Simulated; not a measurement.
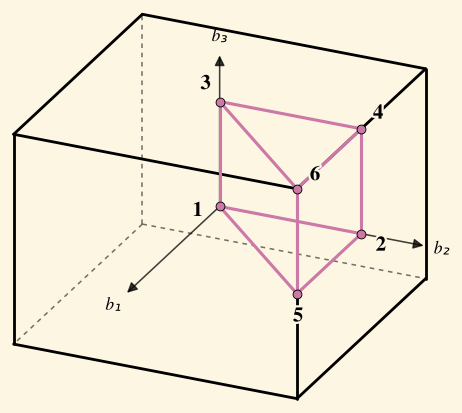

For VIr, the end point of a relaxation with DFT, LDA, all-electron LAPW, scalar-relativistic: the first Brillouin zone of a primitive tetragonal lattice (tP; extended symbol tP1) is drawn with its special points numbered. Symmetry computed with spglib at a tolerance of 0.002 Å; standard conventional cell.

a = 2.697 Å, b = 2.697 Å, c = 3.623 Å, α = 90.00°, β = 90.00°, γ = 90.00°.

Labels and path follow the convention of Hinuma et al. (2017), as computed by seekpath; the arrows show the directions of the reciprocal primitive vectors b₁, b₂, b₃, in which coordinates are given.

Which special point is each number?

Answer.
```tsv
no.	label	coordinates
1	Γ	(0, 0, 0)
2	X	(0, 1/2, 0)
3	Z	(0, 0, 1/2)
4	R	(0, 1/2, 1/2)
5	M	(1/2, 1/2, 0)
6	A	(1/2, 1/2, 1/2)
```

Run time: the run behind this (2 atoms in its input) took 8.1 min on one thread (processor not recorded). The program was a development build.
